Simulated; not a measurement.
**Run report: Ge, nudged elastic band (part 1 of 3)**

System: Ge (defect cell, 31 atoms in the cell).
Method: DFT PBE, scalar-relativistic, plane waves, PAW, no spin polarisation.

The structure derives from an entry of the Crystallography Open Database.

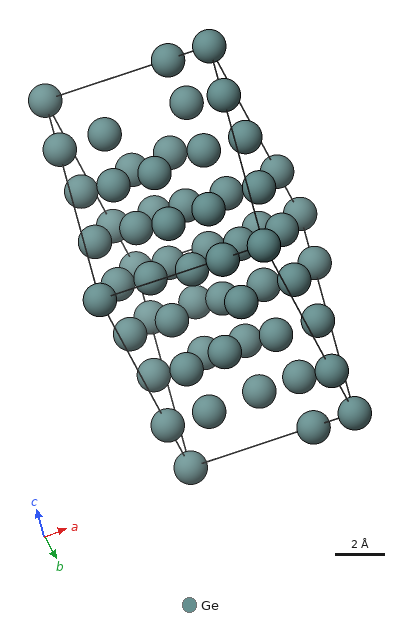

**Figure 1.** The starting structure (spheres-only view of the cell of the calculation, seen at an oblique angle).

**Input**
```yaml
crystal:
  lattice:
    - [5.7610728608, 5.7610728608, -5.7610728608]
    - [-5.7610728608, -5.7610728608, -5.7610728608]
    - [-5.7610728608, 5.7610728608, 5.7610728608]
  atoms:
    - { symbol: Ge, position: [0.2750198718, 0.0250198718, 0.7750198718] }
    - { symbol: Ge, position: [0.5, 0.750366822, 0.7524372113] }
    - { symbol: Ge, position: [0.7475627887, 0.4975627887, 0.7479296107] }
    - { symbol: Ge, position: [0.7475627887, -0.0020703893, 0.2475627887] }
    - { symbol: Ge, position: [0.000366822, 0.0024372113, 0.0] }
    - { symbol: Ge, position: [0.2524372113, 0.750366822, 0.0] }
    - { symbol: Ge, position: [0.5, 0.4749801282, 0.0] }
    - { symbol: Ge, position: [0.7249801282, 0.25, 0.0] }
    - { symbol: Ge, position: [0.000366822, 0.25, 0.7524372113] }
    - { symbol: Ge, position: [0.5, 0.0024372113, 0.500366822] }
    - { symbol: Ge, position: [0.7520703893, 0.749633178, 0.499633178] }
    - { symbol: Ge, position: [-0.000366822, 0.749633178, 0.2520703893] }
    - { symbol: Ge, position: [0.2479296107, 0.4975627887, 0.2475627887] }
    - { symbol: Ge, position: [0.5, 0.25, 0.2249801282] }
    - { symbol: Ge, position: [-0.000366822, 0.5020703893, 0.499633178] }
    - { symbol: Ge, position: [0.2524372113, 0.25, 0.500366822] }
    - { symbol: Ge, position: [0.2545685268, 0.4978912278, 0.0] }
    - { symbol: Ge, position: [0.7478912278, 0.0045685268, 0.0] }
    - { symbol: Ge, position: [0.7454314732, 0.4954314732, 0.4933227011] }
    - { symbol: Ge, position: [-0.0066772989, 0.4954314732, 0.2454314732] }
    - { symbol: Ge, position: [0.2545685268, 0.25, 0.2478912278] }
    - { symbol: Ge, position: [0.5, 0.0045685268, 0.2478912278] }
    - { symbol: Ge, position: [0.7454314732, 0.7433227011, 0.2454314732] }
    - { symbol: Ge, position: [0.0, 0.75, 0.0] }
    - { symbol: Ge, position: [0.5, 0.4978912278, 0.7545685268] }
    - { symbol: Ge, position: [0.7478912278, 0.25, 0.7545685268] }
    - { symbol: Ge, position: [0.0, 0.25, 0.5] }
    - { symbol: Ge, position: [0.2521087722, 0.0021087722, 0.5066772989] }
    - { symbol: Ge, position: [0.5, 0.75, 0.5] }
    - { symbol: Ge, position: [0.0066772989, 0.0021087722, 0.7521087722] }
    - { symbol: Ge, position: [0.2521087722, 0.7566772989, 0.7521087722] }
basis:
  ecutwfc: 420
  xc_grid: 2
kpoints:
  mp_grid: { grid: [3, 3, 3], shift: [0.0, 0.0, 0.0] }
hamiltonian:
  xc: pbe
scf:
  occupations: { method: gaussian, width: 0.1 }
output:
  forces: true
neb:
  images: 5
  f_tol: 0.05
  max_iterations: 70
  order_check: false
  final_atoms:
    - { symbol: Ge, position: [0.4749801069, 0.2249801069, 0.9749801069] }
    - { symbol: Ge, position: [0.495431474, 0.7521087806, 0.75] }
    - { symbol: Ge, position: [0.75, 0.5, 0.75] }
    - { symbol: Ge, position: [0.75, 0.0, 0.25] }
    - { symbol: Ge, position: [0.0021087806, 0.0, -0.004568526] }
    - { symbol: Ge, position: [0.25, 0.7521087806, -0.004568526] }
    - { symbol: Ge, position: [0.4978912194, 0.4933226933, -0.0021087806] }
    - { symbol: Ge, position: [0.7433226933, 0.2478912194, -0.0021087806] }
    - { symbol: Ge, position: [0.0021087806, 0.245431474, 0.75] }
    - { symbol: Ge, position: [0.495431474, 0.0, 0.5021087806] }
    - { symbol: Ge, position: [0.7566773067, 0.754568526, 0.504568526] }
    - { symbol: Ge, position: [0.004568526, 0.754568526, 0.2566773067] }
    - { symbol: Ge, position: [0.25, 0.5, 0.25] }
    - { symbol: Ge, position: [0.4978912194, 0.2478912194, 0.2433226933] }
    - { symbol: Ge, position: [0.004568526, 0.5066773067, 0.504568526] }
    - { symbol: Ge, position: [0.25, 0.245431474, 0.5021087806] }
    - { symbol: Ge, position: [0.25, 0.499633188, -0.0024372082] }
    - { symbol: Ge, position: [0.749633188, 0.0, -0.0024372082] }
    - { symbol: Ge, position: [0.750366812, 0.500366812, 0.4979296038] }
    - { symbol: Ge, position: [-0.0020703962, 0.500366812, 0.250366812] }
    - { symbol: Ge, position: [0.25, 0.2475627918, 0.249633188] }
    - { symbol: Ge, position: [0.4975627918, 0.0, 0.249633188] }
    - { symbol: Ge, position: [0.750366812, 0.7479296038, 0.250366812] }
    - { symbol: Ge, position: [0.0024372082, 0.7524372082, 0.0020703962] }
    - { symbol: Ge, position: [0.4975627918, 0.499633188, 0.75] }
    - { symbol: Ge, position: [0.749633188, 0.2475627918, 0.75] }
    - { symbol: Ge, position: [0.0024372082, 0.2520703962, 0.5024372082] }
    - { symbol: Ge, position: [0.25, 0.0, 0.5250198931] }
    - { symbol: Ge, position: [0.5020703962, 0.7524372082, 0.5024372082] }
    - { symbol: Ge, position: [0.0250198931, 0.0, 0.75] }
    - { symbol: Ge, position: [0.25, 0.7750198931, 0.75] }
```

Hardware: 4 threads of Arm Neoverse V1, 24 GiB of memory available, shared host.

Run as:
```bash
dft run input.yaml --threads 4 --pin off --max-ram 10240MiB --backend cpu --events-out ev --progress --plain --runs-dir out
```

**The program's output**
```
Warning: neb: disabling space-group detection — the band's intermediate images generally break the endpoint symmetry, so no spatial operation reduces the k-mesh or symmetrises the density, except that a semilocal band can use its path's symmetry ahead of convergence; time reversal is kept, so that k and −k are solved as one point where they differ and the mesh holds both, and exact exchange and, on two spinor components, a DFT+U term hold to it where the run has them: on two components no moment then forms, and a state that bears one, which a typed moment (crystal.atoms[].spin; refused beside efield: under a hybrid functional) reaches, can lie lower, under hf by electronvolts; crystal.symmetry.detect: false (a key that needs symmetry detection or time reversal refuses this as the deck is read) with time_reversal: false beside it drops time reversal too
Engine: dft, aarch64-unknown-linux-gnu
Pseudopotentials: kind: paw
Pseudopotential: Ge, paw, valence charge 14, recommended cutoff 420 eV (normal), Ge.paw
Functional definition: PBE
  parameter kappa = 0.804
  parameter beta = 0.06672455060314922
  exchange = pbe_x(kappa = kappa, mu = beta*pi^2/3)
  correlation = pbe_c(beta = beta)
NEB image 0
Crystal: 31 atoms, lattice volume = 764.839 Å³
Basis set: ecut = 420 eV, 14915 PW (Γ), exchange–correlation on 144×144×144 points (8 copies of the dense FFT grid, shifted against one another)
Bands: 261, of which v1, the nominal top of the filled ones, is band 217 counted from 1 (216 counted from 0)
Symmetry: 1 space group operations
k-points: 14 of 27 (time reversal used)
Non-local potential: Ge, projectors of the file, l = 0: 2, l = 1: 2, l = 2: 3, l = 3: 1
PAW form: soft (Blöchl's): semilocal exchange-correlation on the pseudo side does not see the compensation charge
PAW one-centre angular grid: Ge, 590 points (default); XC on 64 Gauss nodes
Initial density: superposition of atomic densities (neutral atoms: chi_scale 0, normalization atom), corrected by the library's trained network
Initial wavefunctions: pseudopotential atomic-orbital guess
Functional: x = pbe(κ = 0.804, μ = 0.2195149727645171), c = pbe(β = 0.06672455060314922)
SCF iter   1: F=—  HF=-133141.965764 eV  |F-HF|=—  |Δ(HF+E_count)|=         —  Δρ=2.95e-3  dr2=1.59e-1  ethr=1.77e-3  ⟨swp⟩=5.8  Hψ=12777  notcnv=0  defer=49
preconditioner: auto → LDOS  [metal: Δε(μ)=0.110 eV  Ē_g=22.111 eV  σ=0.100 eV  W_gap=0.44  n_scr=200 (ndim 8)  ℏωp=28.0 eV  f_vac=0.081  D(μ)=12.87/eV (n_scr^D=78)  β→1.0]
SCF iter   2: F=—  HF=-133141.935759 eV  |F-HF|=—  |Δ(HF+E_count)|=   3.00e-2  Δρ=1.23e-3  dr2=3.24e-2  ethr=3.65e-5  ⟨swp⟩=2.0  Hψ=4953  notcnv=0  defer=119
SCF iter   3: F=—  HF=-133141.933536 eV  |F-HF|=—  |Δ(HF+E_count)|=   2.22e-3  Δρ=8.81e-4  dr2=1.42e-2  ethr=7.45e-6  ⟨swp⟩=2.0  Hψ=6197  notcnv=0  defer=119
SCF iter   4: F=—  HF=-133141.930049 eV  |F-HF|=—  |Δ(HF+E_count)|=   3.49e-3  Δρ=3.14e-4  dr2=3.48e-3  ethr=3.28e-6  ⟨swp⟩=2.7  Hψ=6572  notcnv=0  defer=119
SCF iter   5: F=—  HF=-133141.929584 eV  |F-HF|=—  |Δ(HF+E_count)|=   4.65e-4  Δρ=1.33e-4  dr2=3.12e-4  ethr=8.01e-7  ⟨swp⟩=3.0  Hψ=6357  notcnv=0  defer=119
SCF iter   6: F=—  HF=-133141.929529 eV  |F-HF|=—  |Δ(HF+E_count)|=   5.54e-5  Δρ=5.07e-5  dr2=2.79e-5  ethr=7.18e-8  ⟨swp⟩=2.0  Hψ=6205  notcnv=0  defer=119
SCF iter   7: F=—  HF=-133141.929344 eV  |F-HF|=—  |Δ(HF+E_count)|=   1.85e-4  Δρ=1.45e-5  dr2=2.61e-6  ethr=6.42e-9  ⟨swp⟩=2.0  Hψ=6551  notcnv=0  defer=118
SCF iter   8: F=-133141.929345 eV  HF=-133141.929345 eV  |F-HF|=7.48e-8  |Δ(HF+E_count)|=   1.16e-6  Δρ=3.11e-6  dr2=8.98e-8  ethr=2.30e-11  ⟨swp⟩=2.9  Hψ=13340  notcnv=0
SCF 1 converged in 8 iterations: F = -133141.929345 eV  dr2 = 8.98e-8
  greatest PAW one-centre occupation: 0.998 electrons in one spin orbital (limit 2), on the Ge atom at site 0 (counted from 0), in its partial waves of l = 2
NSCF: frozen V_eff on 14 k-points
NEB image 6
SCF iter   1: F=—  HF=-133141.963999 eV  |F-HF|=—  |Δ(HF+E_count)|=         —  Δρ=2.95e-3  dr2=1.58e-1  ethr=1.77e-3  ⟨swp⟩=5.8  Hψ=12724  notcnv=0  defer=49
SCF iter   2: F=—  HF=-133141.937075 eV  |F-HF|=—  |Δ(HF+E_count)|=   2.69e-2  Δρ=1.30e-3  dr2=3.37e-2  ethr=3.65e-5  ⟨swp⟩=2.7  Hψ=6867  notcnv=0  defer=134
SCF iter   3: F=—  HF=-133141.933922 eV  |F-HF|=—  |Δ(HF+E_count)|=   3.15e-3  Δρ=9.23e-4  dr2=1.38e-2  ethr=7.76e-6  ⟨swp⟩=2.0  Hψ=6197  notcnv=0  defer=134
SCF iter   4: F=—  HF=-133141.930059 eV  |F-HF|=—  |Δ(HF+E_count)|=   3.86e-3  Δρ=3.22e-4  dr2=3.64e-3  ethr=3.18e-6  ⟨swp⟩=2.0  Hψ=6197  notcnv=0  defer=134
SCF iter   5: F=—  HF=-133141.929567 eV  |F-HF|=—  |Δ(HF+E_count)|=   4.91e-4  Δρ=1.38e-4  dr2=3.41e-4  ethr=8.39e-7  ⟨swp⟩=3.0  Hψ=6393  notcnv=0  defer=134
SCF iter   6: F=—  HF=-133141.929535 eV  |F-HF|=—  |Δ(HF+E_count)|=   3.26e-5  Δρ=5.13e-5  dr2=2.88e-5  ethr=7.86e-8  ⟨swp⟩=2.0  Hψ=6205  notcnv=0  defer=134
SCF iter   7: F=—  HF=-133141.929344 eV  |F-HF|=—  |Δ(HF+E_count)|=   1.91e-4  Δρ=1.42e-5  dr2=2.70e-6  ethr=6.63e-9  ⟨swp⟩=2.0  Hψ=6308  notcnv=0  defer=134
SCF iter   8: F=-133141.929345 eV  HF=-133141.929345 eV  |F-HF|=4.79e-8  |Δ(HF+E_count)|=   1.13e-6  Δρ=3.19e-6  dr2=9.41e-8  ethr=2.30e-11  ⟨swp⟩=2.9  Hψ=11447  notcnv=0
SCF 2 converged in 8 iterations: F = -133141.929345 eV  dr2 = 9.41e-8
[... from here on the iterations of each SCF are left out, up to the last one ...]
NSCF: frozen V_eff on 14 k-points
NEB end point (image 0): max|allowed force component| = 1.053e-2 eV/Å (the criterion of neb.relax_end_points is 1.000e-2)
NEB end point (image 6): max|allowed force component| = 1.053e-2 eV/Å (the criterion of neb.relax_end_points is 1.000e-2)
NEB image 1
preconditioner: auto → LDOS  [metal: Δε(μ)=0.054 eV  Ē_g=22.095 eV  σ=0.100 eV  W_gap=0.29  n_scr=200 (ndim 8)  ℏωp=28.0 eV  f_vac=0.079  D(μ)=15.39/eV (n_scr^D=86)  β→1.0]
SCF 3 converged in 9 iterations: F = -133141.850304 eV  dr2 = 4.18e-8
NEB image 2
preconditioner: auto → LDOS  [metal: Δε(μ)=0.048 eV  Ē_g=22.080 eV  σ=0.100 eV  W_gap=0.26  n_scr=200 (ndim 8)  ℏωp=28.0 eV  f_vac=0.078  D(μ)=16.29/eV (n_scr^D=86)  β→1.0]
SCF 4 converged in 9 iterations: F = -133141.653158 eV  dr2 = 8.31e-8
NEB image 3
preconditioner: auto → LDOS  [metal: Δε(μ)=0.029 eV  Ē_g=22.076 eV  σ=0.100 eV  W_gap=0.16  n_scr=200 (ndim 8)  ℏωp=28.0 eV  f_vac=0.078  D(μ)=15.46/eV (n_scr^D=86)  β→1.0]
SCF 5 converged in 8 iterations: F = -133141.543451 eV  dr2 = 3.93e-8
NEB image 4
SCF 6 converged in 9 iterations: F = -133141.653158 eV  dr2 = 8.28e-8
NEB image 5
SCF 7 converged in 9 iterations: F = -133141.850304 eV  dr2 = 3.75e-8
NEB iter   1: max|band force component| = 3.583e-1 eV/Å  barrier→ = 0.3859 eV  barrier← = 0.3859 eV  CI = image 3  Δτ_max = 0.1049 Å  (60 SCF iters)
NEB image 1
Initial density: handed on by an earlier stage of this run
Initial wavefunctions: those handed on with the density
preconditioner: auto → LDOS  [metal: Δε(μ)=0.011 eV  Ē_g=22.103 eV  σ=0.100 eV  W_gap=0.06  n_scr=200 (ndim 8)  ℏωp=28.0 eV  f_vac=0.068  D(μ)=18.34/eV (n_scr^D=134)  β→1.0]
SCF 8 converged in 9 iterations: F = -133141.888466 eV  dr2 = 6.73e-8
NEB image 2
preconditioner: auto → LDOS  [metal: Δε(μ)=0.079 eV  Ē_g=22.089 eV  σ=0.100 eV  W_gap=0.40  n_scr=200 (ndim 8)  ℏωp=28.0 eV  f_vac=0.068  D(μ)=18.77/eV (n_scr^D=134)  β→1.0]
SCF 9 converged in 9 iterations: F = -133141.772587 eV  dr2 = 1.88e-8
NEB image 3
preconditioner: auto → LDOS  [metal: Δε(μ)=0.033 eV  Ē_g=22.078 eV  σ=0.100 eV  W_gap=0.18  n_scr=200 (ndim 8)  ℏωp=28.0 eV  f_vac=0.067  D(μ)=16.93/eV (n_scr^D=86)  β→1.0]
SCF 10 converged in 9 iterations: F = -133141.699988 eV  dr2 = 1.66e-8
NEB image 4
SCF 11 converged in 9 iterations: F = -133141.772587 eV  dr2 = 1.88e-8
NEB image 5
SCF 12 converged in 9 iterations: F = -133141.888466 eV  dr2 = 6.74e-8
NEB iter   2: max|band force component| = 6.926e-2 eV/Å  barrier→ = 0.2294 eV  barrier← = 0.2294 eV  CI = image 3  Δτ_max = 0.0255 Å  (45 SCF iters)
NEB image 1
preconditioner: auto → LDOS  [metal: Δε(μ)=0.005 eV  Ē_g=22.101 eV  σ=0.100 eV  W_gap=0.03  n_scr=200 (ndim 8)  ℏωp=28.0 eV  f_vac=0.067  D(μ)=18.73/eV (n_scr^D=134)  β→1.0]
SCF 13 converged in 7 iterations: F = -133141.888817 eV  dr2 = 8.37e-8
NEB image 2
preconditioner: auto → LDOS  [metal: Δε(μ)=0.092 eV  Ē_g=22.086 eV  σ=0.100 eV  W_gap=0.44  n_scr=200 (ndim 8)  ℏωp=28.0 eV  f_vac=0.067  D(μ)=18.60/eV (n_scr^D=134)  β→1.0]
SCF 14 converged in 8 iterations: F = -133141.774923 eV  dr2 = 2.07e-8
NEB image 3
preconditioner: auto → LDOS  [metal: Δε(μ)=0.051 eV  Ē_g=22.075 eV  σ=0.100 eV  W_gap=0.28  n_scr=200 (ndim 8)  ℏωp=28.0 eV  f_vac=0.067  D(μ)=16.29/eV (n_scr^D=86)  β→1.0]
SCF 15 converged in 7 iterations: F = -133141.710413 eV  dr2 = 3.51e-8
NEB image 4
SCF 16 converged in 8 iterations: F = -133141.774923 eV  dr2 = 2.07e-8
NEB image 5
iter 1 solved again at ethr=3.06e-7 eV; its pass at ethr=3.10e-3 eV (dr2=1.33e-3 eV) is discarded
SCF iter   1: F=—  HF=-133141.889110 eV  |F-HF|=—  |Δ(HF+E_count)|=         —  Δρ=3.73e-4  dr2=1.35e-3  ethr=3.06e-7  ⟨swp⟩=2.0  Hψ=11561  notcnv=0
SCF iter   2: F=—  HF=-133141.889035 eV  |F-HF|=—  |Δ(HF+E_count)|=   7.57e-5  Δρ=1.12e-4  dr2=2.36e-4  ethr=3.06e-7  ⟨swp⟩=2.0  Hψ=4195  notcnv=0
SCF iter   3: F=—  HF=-133141.889026 eV  |F-HF|=—  |Δ(HF+E_count)|=   9.14e-6  Δρ=7.15e-5  dr2=1.45e-4  ethr=5.45e-8  ⟨swp⟩=2.2  Hψ=5829  notcnv=0
SCF iter   4: F=—  HF=-133141.888986 eV  |F-HF|=—  |Δ(HF+E_count)|=   4.00e-5  Δρ=3.64e-5  dr2=2.95e-5  ethr=3.35e-8  ⟨swp⟩=2.0  Hψ=5835  notcnv=0
SCF iter   5: F=—  HF=-133141.888818 eV  |F-HF|=—  |Δ(HF+E_count)|=   1.67e-4  Δρ=1.49e-5  dr2=3.33e-6  ethr=6.80e-9  ⟨swp⟩=2.0  Hψ=6170  notcnv=0
SCF iter   6: F=—  HF=-133141.888817 eV  |F-HF|=—  |Δ(HF+E_count)|=   1.02e-6  Δρ=6.67e-6  dr2=7.52e-7  ethr=7.68e-10  ⟨swp⟩=2.0  Hψ=6482  notcnv=0
SCF iter   7: F=-133141.888817 eV  HF=-133141.888817 eV  |F-HF|=6.52e-8  |Δ(HF+E_count)|=   1.12e-7  Δρ=2.02e-6  dr2=8.37e-8  ethr=2.30e-11  ⟨swp⟩=2.0  Hψ=13027  notcnv=0
SCF 17 converged in 7 iterations: F = -133141.888817 eV  dr2 = 8.37e-8
NEB image 1
NSCF: frozen V_eff on 14 k-points
NEB image 2
NSCF: frozen V_eff on 14 k-points
NEB image 4
NSCF: frozen V_eff on 14 k-points
NEB image 5
NSCF: frozen V_eff on 14 k-points
NEB image 3
NSCF: frozen V_eff on 14 k-points
the band table was solved once a step of the walk had ended and its energy, with any forces and stress, was formed, with the checks that follow a solve (10337 applications of the Hamiltonian). They found nothing against the state; the energy, forces and stress were not computed again (output.eigenvalues in the input reference)
NEB iter   3: max|band force component| = 1.936e-2 eV/Å  barrier→ = 0.2189 eV  barrier← = 0.2189 eV  CI = image 3  Δτ_max = 0.0000 Å  (37 SCF iters)
```

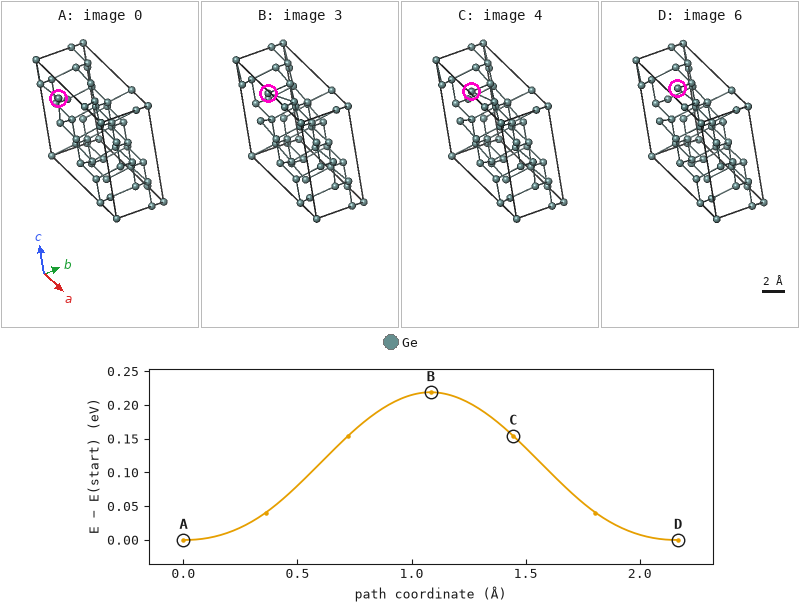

**Figure 2.** Images of the last band (counted from 0; ball-and-stick, simulation cell, seen slightly off an axis), with the moving atom and its periodic copies ringed, above the energy along the path; the line is a cubic interpolation that uses the forces. The highest image is number 3, 0.219 eV above the start and 0.219 eV above the end (the climbing image); start and end have the same energy. The path is 2.17 Å long, and Ge1 moves most (2.00 Å). The band converged in 3 iterations.

```
SCF converged after 7 iterations
Free energy (F): -133141.710413 eV
Harris-Foulkes:  -133141.710413 eV  (|F-HF|=2.95e-8)
Internal energy: -133141.628674 eV  (E = F + TS)
E sigma→0 (E₀):  -133141.669544 eV
Entropy (-TS):   -0.081739 eV (-2.637 meV/atom)
Fermi energy:    7.091049 eV
--- Per-component energies (eV) ---
  E_band       = -5047.708141
  E_kinetic    = 3416.018898
  E_local      = -78044.509744  (includes V_loc(G=0)·N_el)
  E_nonlocal   = 12942.355511
  E_hartree    = 34133.459488
  E_xc         = -2325.494923
  E_vxc        = -1978.730678  (∫ρ·V_xc dr)
  E_paw        = -62587.997606  (= ΣΔE_a)
  E_vpaw       = -9649.767362  (= ΣTr[D̂ρ^β])
  E_aug_tail   = 0.010227  (compensation charges beyond the density's cutoff)
  E_ewald      = -40675.470525
  E_smearing   = -0.081739  (= −TS)
  E_closure    = 0.000000  (closes the sum)
  Σ components = -133141.710413   (vs F -133141.710413, Δ=0.00e0)
```

The PBE path search behind this (31 atoms in its input) took 44 min (wall time) on 4 threads of Arm Neoverse V1. The machine was shared with other jobs. The program was a development build.
